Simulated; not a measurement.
Single-point calculation, with input and output: NaGdS2

NaGdS2 (R-3m, 4 atoms in the cell), computed with DFT, PBE, PAW with the program's default frozen-core files, scalar-relativistic, spin-polarised.

The structure derives from an entry of the Crystallography Open Database. It belongs to a series of runs on one base structure; here: free moments from the typed start, PAW files.

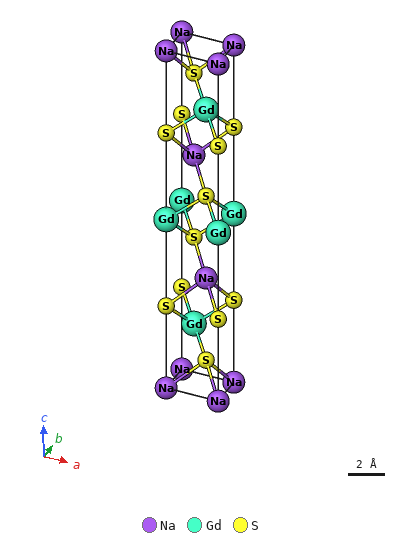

Fig. 1: The structure (ball-and-stick view of the cell 3 times as large as that of the calculation, set on its symmetry axes, seen slightly off an axis). Near neighbours in the crystal (not all of them lie inside the picture): Na has 6 S at 2.93 Å; Gd has 6 S at 2.77 Å; S has 3 Gd at 2.77 Å and 3 Na at 2.93 Å.

### Results in brief

| quantity | value |
| --- | --- |
| outcome | converged |
| space group (tolerance 0.01 Å) | R-3m (166) |
| electrons treated | 39 |
| free energy | −12630.1766 eV |
| Fermi energy | 7.403 eV |
| gap on the k-point mesh | 1.77 eV |
| net moment of the cell | 7.00 μB |
| integrated absolute moment | 7.04 μB |
| pressure | 0.81 GPa |
| largest force (length of the vector) | 0.005 eV/Å |
| hardware | 2 threads of Arm Neoverse V1, 24 GiB of memory available, shared host |
| wall time | 16 s (CPU time 28 s) |
| peak memory | 0.57 GiB |

### The input
```yaml
crystal:
  lattice:
    - [2.0069, 1.1586842552, 6.626]
    - [-2.0069, 1.1586842552, 6.626]
    - [0.0, -2.3173685105, 6.626]
  atoms:
    - { symbol: Na, position: [0.0, 0.0, 0.0] }
    - { symbol: Gd, position: [0.5, 0.5, 0.5], spin: 7.0 }
    - { symbol: S, position: [0.24332, 0.24332, 0.24332] }
    - { symbol: S, position: [0.75668, 0.75668, 0.75668] }
magnetization:
  spin_polarized: true
kpoints:
  mp_grid: { grid: [8, 8, 8] }
scf:
  occupations: { method: fermi_dirac, width: 0.03 }
hamiltonian:
  xc: pbe
  pseudopotentials: { kind: paw }
output:
  forces: true
  stress: true
  eigenvalues: true
```

Launched with:
```bash
dft run input.yaml --threads 2 --pin off --max-ram 6144MiB --backend cpu --events-out ev --progress --plain --runs-dir out
```

### Log
```
basis.fft_grid_basis auto: the FFT boxes are laid along the combinations [[1, 0, -1], [0, 1, -1], [0, 0, 1]] of the cell's own vectors, 4.014, 4.014 and 7.020 Å long. The dense box has 27×27×48 points. Along the cell's own vectors, as sized, it would have 48×48×48, 3.16 times as many. Of the 12 symmetry operations that the crystal satisfies within crystal.symmetry.tolerance (time reversal apart; of a slab, those that keep its plane) the dense box along the cell's own vectors carries 12, and the one as laid loses 8 of those. basis.fft_grid_basis: typed keeps the cell's own vectors: state it where this run's energies or levels are differenced outside the engine with another run's, or held beside a run that keeps those vectors.
Engine: dft, aarch64-unknown-linux-gnu
Pseudopotentials: kind: paw
Pseudopotential: Na, paw, valence charge 9, recommended cutoff 420 eV (normal), Na.paw
Pseudopotential: Gd, paw, valence charge 18, recommended cutoff 420 eV (normal), Gd.paw
Pseudopotential: S, paw, valence charge 6, recommended cutoff 420 eV (normal), S.paw
Functional definition: PBE
  parameter kappa = 0.804
  parameter beta = 0.06672455060314922
  exchange = pbe_x(kappa = kappa, mu = beta*pi^2/3)
  correlation = pbe_c(beta = beta)
Crystal: 4 atoms, lattice volume = 92.447 Å³
Basis set: ecut = 420 eV, 1799 PW (Γ), FFT grids on a1−a3, a2−a3, a3, exchange–correlation on 54×54×96 points (8 copies of the dense FFT grid, shifted against one another)
Bands: 28, of which v1, the nominal top of the filled ones, is band 20 counted from 1 (19 counted from 0)
Symmetry: 12 space group operations
Space group: R-3m (ITA 166), of the structure as read, at distance tolerance 4.5e-5 Å
Magnetic group: BNS 166.97 (UNI 1327), of the structure as read, at distance tolerance 4.5e-5 Å
k-points: 65 of 512
Non-local potential: Na, projectors of the file, l = 0: 3, l = 1: 2, l = 2: 1
Non-local potential: Gd, projectors of the file, l = 0: 3, l = 1: 2, l = 2: 2, l = 3: 3
Non-local potential: S, projectors of the file, l = 0: 2, l = 1: 2, l = 2: 2
PAW form: soft (Blöchl's): semilocal exchange-correlation on the pseudo side does not see the compensation charge
PAW one-centre angular grid: Na, 110 points (default); XC on 64 Gauss nodes
PAW one-centre angular grid: Gd, 590 points (default); XC on 64 Gauss nodes
PAW one-centre angular grid: S, 110 points (default); XC on 64 Gauss nodes
Initial density: superposition of atomic densities (chi_scale 0.1, normalization cell, long waves kept (reshape's long-wave potential 0.01 eV rms))
Starting moments: Σ|m| = 7 μB on 1 of 4 sites
Initial wavefunctions: pseudopotential atomic-orbital guess
Functional: x = pbe(κ = 0.804, μ = 0.2195149727645171), c = pbe(β = 0.06672455060314922)
SCF iter   1: F=—  HF=-12630.493533 eV  |F-HF|=—  |Δ(HF+E_count)|=         —  Δρ=2.64e-2 (↑2.64e-2 ↓1.89e-2)  dr2=2.37e0  dr2_m=1.37e-1  M=7.000 μB ∫|m|=7.000 μB  β_m=0.30  ethr=3.10e-3  ⟨swp⟩=6.1  Hψ=14602  notcnv=0
Mixer restart at iter 1: flushing history
preconditioner: auto → Resta (q_TF=auto, 2.363 Å⁻¹)  ε∞=7.8  [insulator: Δε(μ)=0.462 eV  Ē_g=7.114 eV  σ=0.030 eV  W_gap=1.00  n_scr=22 (ndim 8)  ℏωp=18.5 eV  f_vac=0.000  D(μ)=0.00/eV (n_scr^D=0)  ε∞_Penn≈7.8]
spin=Collinear: Resta preconditioning applied to the charge; magnetization (m = ρ↑ − ρ↓) channel mixes plain (no charge-response kernel on spin).
SCF iter   2: F=—  HF=-12630.077657 eV  |F-HF|=—  |Δ(HF+E_count)|=   4.16e-1  Δρ=1.58e-2 (↑1.58e-2 ↓1.52e-2)  dr2=8.18e-1  dr2_m=8.66e-2  M=7.000 μB ∫|m|=7.001 μB  β_m=0.48  ethr=3.10e-3  ⟨swp⟩=3.2  Hψ=7260  notcnv=0  defer=132
SCF iter   3: F=—  HF=-12630.036237 eV  |F-HF|=—  |Δ(HF+E_count)|=   4.14e-2  Δρ=8.23e-3 (↑6.68e-3 ↓8.23e-3)  dr2=9.24e-2  dr2_m=3.01e-2  M=7.000 μB ∫|m|=7.001 μB  β_m=0.60  ethr=2.10e-3  ⟨swp⟩=3.1  Hψ=7441  notcnv=0  defer=132
SCF iter   4: F=—  HF=-12630.144053 eV  |F-HF|=—  |Δ(HF+E_count)|=   1.08e-1  Δρ=4.68e-3 (↑1.33e-3 ↓4.68e-3)  dr2=3.63e-2  dr2_m=3.35e-3  M=7.000 μB ∫|m|=7.015 μB  β_m=0.78  ethr=2.37e-4  ⟨swp⟩=2.5  Hψ=7191  notcnv=0  defer=132
SCF iter   5: F=—  HF=-12630.176129 eV  |F-HF|=—  |Δ(HF+E_count)|=   3.21e-2  Δρ=1.34e-3 (↑6.69e-4 ↓1.34e-3)  dr2=3.08e-3  dr2_m=2.97e-4  M=7.000 μB ∫|m|=7.036 μB  β_m=0.79  ethr=9.30e-5  ⟨swp⟩=3.0  Hψ=7764  notcnv=0  defer=132
SCF iter   6: F=—  HF=-12630.176409 eV  |F-HF|=—  |Δ(HF+E_count)|=   2.80e-4  Δρ=2.09e-4 (↑2.09e-4 ↓1.91e-4)  dr2=1.09e-4  dr2_m=6.91e-6  M=7.000 μB ∫|m|=7.041 μB  β_m=0.89  ethr=7.89e-6  ⟨swp⟩=2.0  Hψ=7662  notcnv=0  defer=132
SCF iter   7: F=—  HF=-12630.176572 eV  |F-HF|=—  |Δ(HF+E_count)|=   1.63e-4  Δρ=6.89e-5 (↑6.89e-5 ↓6.80e-5)  dr2=2.26e-5  dr2_m=2.77e-7  M=7.000 μB ∫|m|=7.041 μB  β_m=0.95  ethr=2.79e-7  ⟨swp⟩=2.0  Hψ=6587  notcnv=0  defer=132
SCF iter   8: F=—  HF=-12630.176579 eV  |F-HF|=—  |Δ(HF+E_count)|=   7.41e-6  Δρ=3.05e-5 (↑2.02e-5 ↓3.05e-5)  dr2=4.35e-6  dr2_m=8.32e-8  M=7.000 μB ∫|m|=7.041 μB  β_m=0.97  ethr=5.80e-8  ⟨swp⟩=2.0  Hψ=6052  notcnv=0  defer=132
SCF iter   9: F=—  HF=-12630.176583 eV  |F-HF|=—  |Δ(HF+E_count)|=   3.76e-6  Δρ=1.00e-5 (↑8.42e-6 ↓1.00e-5)  dr2=5.90e-7  dr2_m=2.02e-8  M=7.000 μB ∫|m|=7.042 μB  β_m=0.99  ethr=1.12e-8  ⟨swp⟩=2.4  Hψ=5529  notcnv=0  defer=132
SCF iter  10: F=—  HF=-12630.176583 eV  |F-HF|=—  |Δ(HF+E_count)|=   3.96e-7  Δρ=3.32e-6 (↑2.44e-6 ↓3.32e-6)  dr2=2.79e-8  dr2_m=3.84e-9  M=7.000 μB ∫|m|=7.042 μB  β_m=0.93  ethr=1.51e-9  ⟨swp⟩=2.2  Hψ=5052  notcnv=0  defer=132
SCF iter  11: F=-12630.176583 eV  HF=-12630.176583 eV  |F-HF|=4.32e-9  |Δ(HF+E_count)|=   2.26e-8  Δρ=1.42e-6 (↑1.15e-6 ↓1.42e-6)  dr2=7.69e-9  dr2_m=1.65e-10  M=7.000 μB ∫|m|=7.042 μB  ethr=7.16e-11  ⟨swp⟩=9.1  Hψ=14436  notcnv=0
SCF 1 converged in 11 iterations: F = -12630.176583 eV  dr2 = 7.69e-9
  greatest PAW one-centre occupation: 0.999 electrons in one spin orbital (limit 2), on the Na atom at site 0 (counted from 0), in its partial waves of l = 0
```

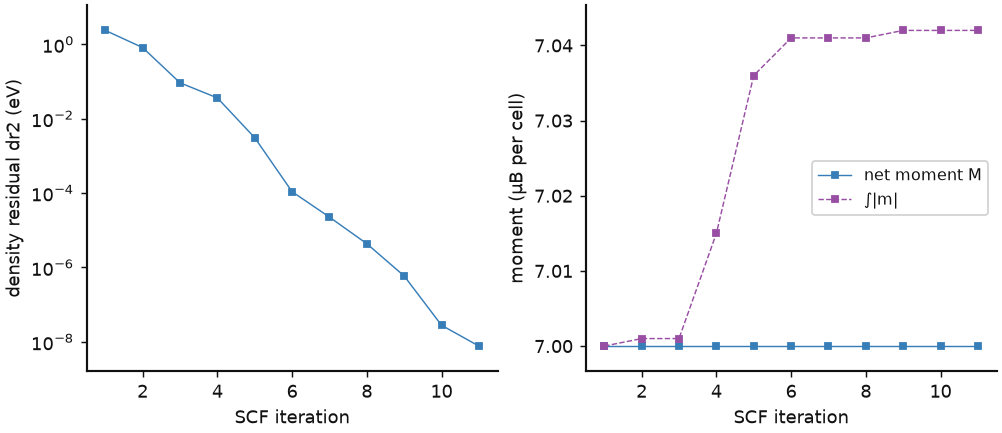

Fig. 2: Convergence of the self-consistent field: density residual dr2 and magnetic moment against the SCF iteration. The residual falls at every step. The net moment stays at 7.0 μB per cell.

```
SCF converged after 11 iterations
Magnetization: 7.0000 μB (23.0000 up, 16.0000 down)
Absolute magnetization: 7.0415 μB (∫|ρ↑−ρ↓|, with the PAW one-centre terms)
Spin contamination: 0.0101 ħ² per cell (⟨S²⟩ above its minimum at these occupations)
Per-site moments (μB) at R_I (Å): [(-0.0007054600231858856, 1.2076981222692915), (6.894505291855491, 1.1440391408357706), (-0.004339196973865354, 1.1440391408357706), (-0.004339196973866068, 1.1440391408357706)]
Free energy (F): -12630.176583 eV
Harris-Foulkes:  -12630.176583 eV  (|F-HF|=4.32e-9)
Internal energy: -12630.176583 eV  (E = F + TS)
E sigma→0 (E₀):  -12630.176583 eV
Fermi energy:    7.403492 eV
--- Per-component energies (eV) ---
  E_band       = -272.300966
  E_kinetic    = 739.371233
  E_local      = -4010.236845  (includes V_loc(G=0)·N_el)
  E_nonlocal   = 461.043246
  E_hartree    = 1586.267464
  E_xc         = -469.038900
  E_vxc        = -481.172094  (∫ρ·V_xc dr)
  E_paw        = -7913.458335  (= ΣΔE_a)
  E_vpaw       = -153.837030  (= ΣTr[D̂ρ^β])
  E_aug_tail   = -0.000023  (compensation charges beyond the density's cutoff)
  E_ewald      = -3024.124424
  E_smearing   = -0.000000  (= −TS)
  E_closure    = 0.000000  (closes the sum)
  Σ components = -12630.176583   (vs F -12630.176583, Δ=0.00e0)
--- Forces (eV/Å), atoms counted from 1 ---
  atom   1  Na     0.00000000    -0.00000000    -0.00000000
  atom   2  Gd     0.00000000    -0.00000000     0.00000000
  atom   3  S      0.00000000     0.00000000    -0.00495451
  atom   4  S      0.00000000    -0.00000000     0.00495451
  max |Σ_I F_I| component: 1.58e-30 eV/Å
--- Stress (GPa, compression-positive) ---
        0.858749       0.000000       0.000000
        0.000000       0.858749       0.000000
        0.000000       0.000000       0.705703
  P = ⅓ Tr σ = 0.8077 GPa (8.077 kbar)
--- Band table (eV; the first three rows and the last of 130) ---
  k-point 0 ↑: bands = ["-43.9665", "-37.2711", "-15.8895", "-15.8814", "-15.8814", "-14.7827", "-14.5988", "-14.5988", "-5.0372", "-4.0990", "3.1561", "3.1561", "3.1764", "3.1792", "3.2239", "3.2539", "3.2539", "3.2993", "4.7411", "4.7411", "6.4948", "6.5788", "6.5788", "9.7993", "9.7993", "10.2976", "10.4229", "11.9575"]
  k-point 1 ↑: bands = ["-43.9665", "-37.2695", "-15.8887", "-15.8837", "-15.8819", "-14.7731", "-14.6396", "-14.6070", "-4.9203", "-4.1342", "3.1515", "3.1648", "3.1801", "3.1981", "3.2261", "3.2524", "3.2838", "3.4249", "4.5835", "4.8041", "5.9225", "6.3790", "6.4908", "9.6995", "10.1364", "10.4323", "11.0112", "11.6949"]
  k-point 2 ↑: bands = ["-43.9663", "-37.2655", "-15.8894", "-15.8868", "-15.8832", "-14.7531", "-14.7325", "-14.6266", "-4.6474", "-4.1970", "3.1456", "3.1850", "3.1851", "3.2179", "3.2329", "3.2505", "3.2553", "3.8213", "4.4369", "4.8221", "4.8961", "6.0624", "6.1916", "9.4075", "10.8232", "10.8299", "11.5290", "12.3470"]
  k-point 64 ↓: bands = ["-43.9669", "-34.2251", "-15.8891", "-15.8817", "-15.8817", "-12.6477", "-12.3789", "-12.3789", "-4.8392", "-4.1954", "4.1432", "4.8177", "4.9496", "4.9496", "6.0770", "6.0770", "8.3461", "8.4544", "8.4544", "8.5564", "8.6880", "8.8003", "8.8003", "10.5350", "10.5350", "10.5438", "12.2899", "12.8308"]
```

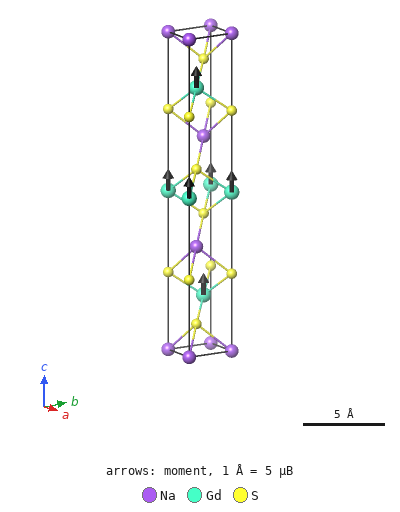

Fig. 3: Magnetic moments of the sites as black arrows (ball-and-stick view of the cell 3 times as large as that of the calculation, set on its symmetry axes, seen slightly off an axis); small moments hardly show. The run is collinear, so the axis drawn is arbitrary. Site moments: Gd2 (6.89 μB). They are counted near the atoms and needn't add up to the moment of the cell. Atoms are counted from 1 in the order of the input.

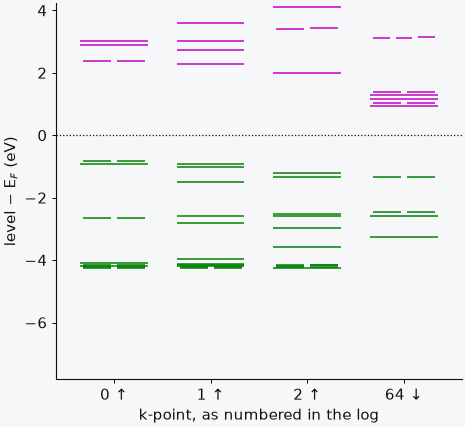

Fig. 4: Kohn–Sham levels near the Fermi level (dotted) at the few k-points that the log prints; levels within 0.02 eV of each other stand side by side. Among these points the highest filled and lowest empty levels are 1.77 eV apart, which is the gap on the mesh.
